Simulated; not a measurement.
# SrCrO3: one change and its effect

System: SrCrO3 (Pm-3m, 10 atoms in the cell).
Method of run A: DFT PBE, scalar-relativistic, plane waves, PAW, spin-polarised.

The structure derives from a Materials Project entry. Text and figures count atoms from 1; the logs count them from 0 in places.

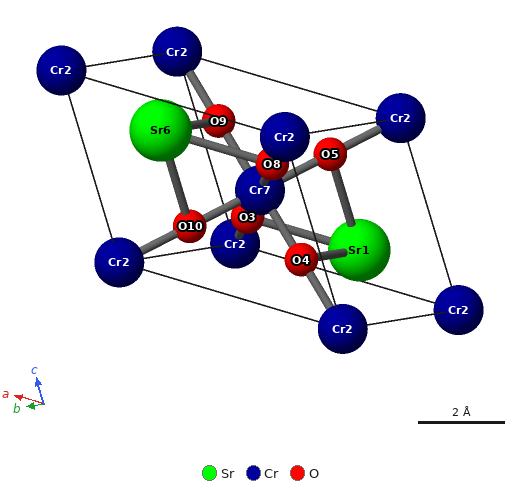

**Figure 1.** The structure (ball-and-stick view of the cell of the calculation, seen at an oblique angle; atoms are numbered from 1 in the order of the input).

## The input, run A
```yaml
crystal:
  lattice:
    - [0.0, 3.8435420539, 3.8435420539]
    - [3.8435420539, 0.0, 3.8435420539]
    - [3.8435420539, 3.8435420539, 0.0]
  atoms:
    - { symbol: Sr, position: [0.25, 0.25, 0.25] }
    - { symbol: Cr, position: [0.0, 0.0, 0.0], spin: 2.0 }
    - { symbol: O, position: [-0.25, 0.25, 0.25] }
    - { symbol: O, position: [0.25, -0.25, 0.25] }
    - { symbol: O, position: [0.25, 0.25, -0.25] }
    - { symbol: Sr, position: [0.75, 0.75, 0.75] }
    - { symbol: Cr, position: [0.5, 0.5, 0.5], spin: -2.0 }
    - { symbol: O, position: [0.25, 0.75, 0.75] }
    - { symbol: O, position: [0.75, 0.25, 0.75] }
    - { symbol: O, position: [0.75, 0.75, 0.25] }
basis:
  ecutwfc: 420
  ecutrho_ratio: 4
kpoints:
  mp_grid: { grid: [6, 6, 6] }
hamiltonian:
  xc: pbe
scf:
  occupations: { method: gaussian, width: 0.05 }
  lower_state_search: "off"
output:
  forces: true
  stress: true
  eigenvalues: true
  populations: true
magnetization:
  spin_polarized: true
```

Command:
```bash
dft run input.yaml --threads 4 --pin off --max-ram 10240MiB --backend cpu --events-out ev --progress --plain --runs-dir out
```

Hardware: 4 threads of Intel Xeon @ 2.50GHz (Skylake/Cascade Lake), 189 GiB of memory available, shared host.

## Output, shortened to warnings, some set-up lines, iterations and results (run A)
```
Basis set: ecut = 420 eV, 2229 PW (Γ), exchange–correlation on 80×80×80 points (8 copies of the dense FFT grid, shifted against one another)
Symmetry: 48 space group operations
k-points: 16 of 216
Initial density: superposition of atomic densities (chi_scale 0.1, normalization cell, long waves kept (reshape's long-wave potential 0.00 eV rms))
[...]
SCF iter   1: F=—  HF=-17260.520035 eV  |F-HF|=—  |Δ(HF+E_count)|=         —  Δρ=5.94e-2 (↑5.94e-2 ↓5.94e-2)  dr2=1.70e1  dr2_m=7.09e-1  M=0.000 μB ∫|m|=3.338 μB  β_m=0.30  …
SCF iter   2: F=—  HF=-17258.106467 eV  |F-HF|=—  |Δ(HF+E_count)|=    2.41e0  Δρ=2.57e-2 (↑2.57e-2 ↓2.57e-2)  dr2=2.61e0  dr2_m=1.52e-1  M=0.000 μB ∫|m|=3.566 μB  β_m=0.30  …
SCF iter   3: F=—  HF=-17257.814654 eV  |F-HF|=—  |Δ(HF+E_count)|=   2.92e-1  Δρ=1.63e-2 (↑1.63e-2 ↓1.63e-2)  dr2=1.09e0  dr2_m=7.07e-2  M=0.000 μB ∫|m|=3.601 μB  β_m=0.30  …
SCF iter   4: F=—  HF=-17257.575241 eV  |F-HF|=—  |Δ(HF+E_count)|=   2.39e-1  Δρ=8.01e-3 (↑8.01e-3 ↓8.01e-3)  dr2=1.32e-1  dr2_m=3.50e-2  M=0.000 μB ∫|m|=3.613 μB  β_m=1.00  …
SCF iter   5: F=—  HF=-17257.605957 eV  |F-HF|=—  |Δ(HF+E_count)|=   3.07e-2  Δρ=3.17e-3 (↑3.17e-3 ↓3.17e-3)  dr2=2.83e-2  dr2_m=6.46e-4  M=0.000 μB ∫|m|=3.657 μB  β_m=1.00  …
[... 5 lines ...]
SCF iter  11: F=—  HF=-17257.626708 eV  |F-HF|=—  |Δ(HF+E_count)|=   3.74e-4  Δρ=4.16e-5 (↑4.16e-5 ↓4.16e-5)  dr2=4.00e-6  dr2_m=6.13e-7  M=0.000 μB ∫|m|=3.675 μB  β_m=0.90  …
SCF iter  12: F=—  HF=-17257.626707 eV  |F-HF|=—  |Δ(HF+E_count)|=   7.01e-7  Δρ=1.08e-5 (↑1.08e-5 ↓1.08e-5)  dr2=5.95e-7  dr2_m=9.72e-9  M=0.000 μB ∫|m|=3.676 μB  β_m=0.87  …
SCF iter  13: F=—  HF=-17257.626707 eV  |F-HF|=—  |Δ(HF+E_count)|=   1.16e-7  Δρ=6.03e-6 (↑6.03e-6 ↓6.03e-6)  dr2=1.93e-7  dr2_m=3.59e-9  M=0.000 μB ∫|m|=3.676 μB  β_m=0.93  …
SCF iter  14: F=-17257.626707 eV  HF=-17257.626707 eV  |F-HF|=3.86e-8  |Δ(HF+E_count)|=   1.72e-8  Δρ=3.08e-6 (↑3.08e-6 ↓3.08e-6)  dr2=3.97e-8  dr2_m=2.36e-9  M=0.000 μB …
SCF 1 converged in 14 iterations: F = -17257.626707 eV  dr2 = 3.97e-8
SCF converged after 14 iterations
Magnetization: 0.0000 μB (42.0000 up, 42.0000 down)
Absolute magnetization: 3.6743 μB (∫|ρ↑−ρ↓|, with the PAW one-centre terms)
Spin contamination: 1.5164 ħ² per cell (⟨S²⟩ above its minimum at these occupations)
Per-site moments (μB) at R_I (Å): [(1.9295550243095135e-16, 1.1210902931614488), (1.4272099656151906, 0.792730548616875), (1.698346647006374e-16, 0.792730548616875), (1.4435989651780993e-16, 0.792730548616875), (-4.892867534736886e-17, 0.792730548616875), (-1.9295550243095126e-16, …
Free energy (F): -17257.626707 eV
Harris-Foulkes:  -17257.626707 eV  (|F-HF|=3.86e-8)
Internal energy: -17257.618402 eV  (E = F + TS)
E sigma→0 (E₀):  -17257.622554 eV
Entropy (-TS):   -0.008305 eV (-0.830 meV/atom)
Fermi energy:    11.381642 eV
--- Per-component energies (eV) ---
  E_band       = -530.136718
  E_kinetic    = 2224.239021
  E_local      = -6331.901691  (includes V_loc(G=0)·N_el)
  E_nonlocal   = 844.268911
  E_hartree    = 2372.072604
  E_xc         = -1071.529043
  E_vxc        = -1249.258836  (∫ρ·V_xc dr)
  E_paw        = -8720.913009  (= ΣΔE_a)
  E_vpaw       = -761.658921  (= ΣTr[D̂ρ^β])
  E_aug_tail   = 0.016018  (compensation charges beyond the density's cutoff)
  E_ewald      = -6573.871212
  E_smearing   = -0.008305  (= −TS)
  E_closure    = -0.000000  (closes the sum)
  Σ components = -17257.626707   (vs F -17257.626707, Δ=0.00e0)
--- Forces (eV/Å), atoms counted from 1 ---
  atom   1  Sr     0.00000000     0.00000000    -0.00000000
  atom   2  Cr    -0.00000000     0.00000000    -0.00000000
  atom   3  O     -0.00000000     0.00000000     0.00000000
  atom   4  O      0.00000000    -0.00000000     0.00000000
  atom   5  O      0.00000000     0.00000000    -0.00000000
  atom   6  Sr     0.00000000    -0.00000000     0.00000000
  atom   7  Cr     0.00000000    -0.00000000    -0.00000000
  atom   8  O      0.00000000    -0.00000000    -0.00000000
  atom   9  O      0.00000000     0.00000000    -0.00000000
  atom  10  O      0.00000000    -0.00000000     0.00000000
  max |Σ_I F_I| component: 3.77e-28 eV/Å
--- Stress (GPa, compression-positive) ---
       -1.326983      -0.000000       0.000000
       -0.000000      -1.326983       0.000000
        0.000000       0.000000      -1.326983
  P = ⅓ Tr σ = -1.3270 GPa (-13.270 kbar)
--- Löwdin populations: 10 sites ---
  site symbol       q [e]    m [muB]
     0     Sr      8.2508     0.0000
     1     Cr     12.8916     1.6123
     2      O      6.8385     0.0000
     3      O      6.8385     0.0000
[...]
```

Run B used a changed input.

## The two runs side by side

| quantity | run A | run B |
| --- | --- | --- |
| outcome | converged | converged |
| free energy per atom (eV) | −1725.7627 | −1725.7425 |
| energy per atom, smearing taken to zero (eV) | −1725.7623 | −1725.7419 |
| gap on the mesh (eV) | 0.00 | 0.00 |
| net moment of the cell (μB) | 0.00 | 4.00 |
| absolute moment of the cell (μB) | 3.67 | 4.17 |
| pressure (GPa) | −1.33 | 0.04 |
| largest force (eV/Å) | 0.000 | 0.000 |
| SCF iterations | 14 | 15 |
| irreducible k-points | 16 | 16 |
| plane waves at Γ | 2229 | 2229 |
| wall time (shared host) | 16 s | 26 s |

Which change of the input explains these differences?

The change (lines with − go, lines with + come):
```diff
-    - { symbol: Cr, position: [0.5, 0.5, 0.5], spin: -2.0 }
+    - { symbol: Cr, position: [0.5, 0.5, 0.5], spin: 2.0 }
```

With the same functional and potentials, run B lies 20.2 meV per atom higher. The net moment of the cell goes from 0.00 to 4.00 μB. The pressure goes from −1.33 to 0.04 GPa. The SCF takes 15 iterations against 14. On the same kind of shared host run B took about 1.6 times as long.

## Output, shortened to warnings, some set-up lines, iterations and results (run B)
```
Basis set: ecut = 420 eV, 2229 PW (Γ), exchange–correlation on 80×80×80 points (8 copies of the dense FFT grid, shifted against one another)
Symmetry: 96 space group operations
k-points: 16 of 216
Initial density: superposition of atomic densities (chi_scale 0.1, normalization cell, long waves kept (reshape's long-wave potential 0.00 eV rms))
[...]
SCF iter   1: F=—  HF=-17260.319304 eV  |F-HF|=—  |Δ(HF+E_count)|=         —  Δρ=7.10e-2 (↑7.10e-2 ↓4.13e-2)  dr2=1.72e1  dr2_m=5.16e-1  M=3.645 μB ∫|m|=3.775 μB  β_m=0.30  …
SCF iter   2: F=—  HF=-17258.269991 eV  |F-HF|=—  |Δ(HF+E_count)|=    2.05e0  Δρ=3.01e-2 (↑3.01e-2 ↓2.59e-2)  dr2=4.35e0  dr2_m=1.30e-1  M=3.836 μB ∫|m|=3.997 μB  β_m=0.30  …
SCF iter   3: F=—  HF=-17257.727191 eV  |F-HF|=—  |Δ(HF+E_count)|=   5.43e-1  Δρ=1.70e-2 (↑1.63e-2 ↓1.70e-2)  dr2=1.25e0  dr2_m=5.73e-2  M=3.853 μB ∫|m|=4.029 μB  β_m=1.00  …
SCF iter   4: F=—  HF=-17257.438528 eV  |F-HF|=—  |Δ(HF+E_count)|=   2.89e-1  Δρ=9.49e-3 (↑8.11e-3 ↓9.49e-3)  dr2=4.14e-1  dr2_m=7.70e-3  M=3.994 μB ∫|m|=4.163 μB  β_m=1.00  …
SCF iter   5: F=—  HF=-17257.539997 eV  |F-HF|=—  |Δ(HF+E_count)|=   1.01e-1  Δρ=1.86e-2 (↑1.86e-2 ↓1.72e-2)  dr2=1.51e0  dr2_m=1.28e-3  M=3.925 μB ∫|m|=4.127 μB  β_m=1.00  …
[... 6 lines ...]
SCF iter  12: F=—  HF=-17257.425154 eV  |F-HF|=—  |Δ(HF+E_count)|=   3.83e-4  Δρ=2.15e-5 (↑2.11e-5 ↓2.15e-5)  dr2=3.45e-6  dr2_m=4.98e-8  M=4.000 μB ∫|m|=4.155 μB  β_m=0.91  …
SCF iter  13: F=—  HF=-17257.425154 eV  |F-HF|=—  |Δ(HF+E_count)|=   4.50e-8  Δρ=7.87e-6 (↑7.87e-6 ↓6.96e-6)  dr2=3.95e-7  dr2_m=5.73e-9  M=4.000 μB ∫|m|=4.155 μB  β_m=0.96  …
SCF iter  14: F=—  HF=-17257.425154 eV  |F-HF|=—  |Δ(HF+E_count)|=   5.24e-9  Δρ=7.90e-6 (↑7.90e-6 ↓5.53e-6)  dr2=2.14e-7  dr2_m=2.74e-9  M=4.000 μB ∫|m|=4.155 μB  β_m=0.98  …
SCF iter  15: F=-17257.425154 eV  HF=-17257.425154 eV  |F-HF|=2.75e-9  |Δ(HF+E_count)|=   3.09e-8  Δρ=1.39e-6 (↑1.39e-6 ↓1.11e-6)  dr2=3.77e-9  dr2_m=1.02e-10  M=4.000 μB …
SCF 1 converged in 15 iterations: F = -17257.425154 eV  dr2 = 3.77e-9
SCF converged after 15 iterations
Magnetization: 4.0000 μB (44.0000 up, 40.0000 down)
Absolute magnetization: 4.1693 μB (∫|ρ↑−ρ↓|, with the PAW one-centre terms)
Spin contamination: 0.0737 ħ² per cell (⟨S²⟩ above its minimum at these occupations)
Per-site moments (μB) at R_I (Å): [(0.002666140581827443, 1.1210902931614488), (1.5885361068735997, 0.792730548616875), (0.02122145292591338, 0.792730548616875), (0.021221452925913317, 0.792730548616875), (0.02122145292591336, 0.792730548616875), (0.002666140581827384, 1.1210902931614488), …
Free energy (F): -17257.425154 eV
Harris-Foulkes:  -17257.425154 eV  (|F-HF|=2.75e-9)
Internal energy: -17257.412194 eV  (E = F + TS)
E sigma→0 (E₀):  -17257.418674 eV
Entropy (-TS):   -0.012960 eV (-1.296 meV/atom)
Fermi energy:    11.510488 eV
--- Per-component energies (eV) ---
  E_band       = -530.215856
  E_kinetic    = 2224.937206
  E_local      = -6331.966616  (includes V_loc(G=0)·N_el)
  E_nonlocal   = 844.739418
  E_hartree    = 2371.742191
  E_xc         = -1071.658854
  E_vxc        = -1249.406084  (∫ρ·V_xc dr)
  E_paw        = -8721.350368  (= ΣΔE_a)
  E_vpaw       = -762.016635  (= ΣTr[D̂ρ^β])
  E_aug_tail   = 0.016041  (compensation charges beyond the density's cutoff)
  E_ewald      = -6573.871212
  E_smearing   = -0.012960  (= −TS)
  E_closure    = -0.000000  (closes the sum)
  Σ components = -17257.425154   (vs F -17257.425154, Δ=0.00e0)
--- Forces (eV/Å), atoms counted from 1 ---
  atom   1  Sr     0.00000000     0.00000000    -0.00000000
  atom   2  Cr     0.00000000    -0.00000000     0.00000000
  atom   3  O      0.00000000     0.00000000     0.00000000
  atom   4  O      0.00000000    -0.00000000     0.00000000
  atom   5  O      0.00000000     0.00000000     0.00000000
  atom   6  Sr     0.00000000     0.00000000    -0.00000000
  atom   7  Cr     0.00000000    -0.00000000    -0.00000000
  atom   8  O      0.00000000     0.00000000     0.00000000
  atom   9  O      0.00000000    -0.00000000     0.00000000
  atom  10  O      0.00000000     0.00000000    -0.00000000
  max |Σ_I F_I| component: 1.04e-25 eV/Å
--- Stress (GPa, compression-positive) ---
        0.037591      -0.000000      -0.000000
        0.000000       0.037591       0.000000
        0.000000      -0.000000       0.037591
  P = ⅓ Tr σ = 0.0376 GPa (0.376 kbar)
--- Löwdin populations: 10 sites ---
  site symbol       q [e]    m [muB]
     0     Sr      8.2502     0.0151
     1     Cr     12.8459     1.8370
     2      O      6.8510     0.0341
     3      O      6.8510     0.0341
     4      O      6.8510     0.0341
[...]
```
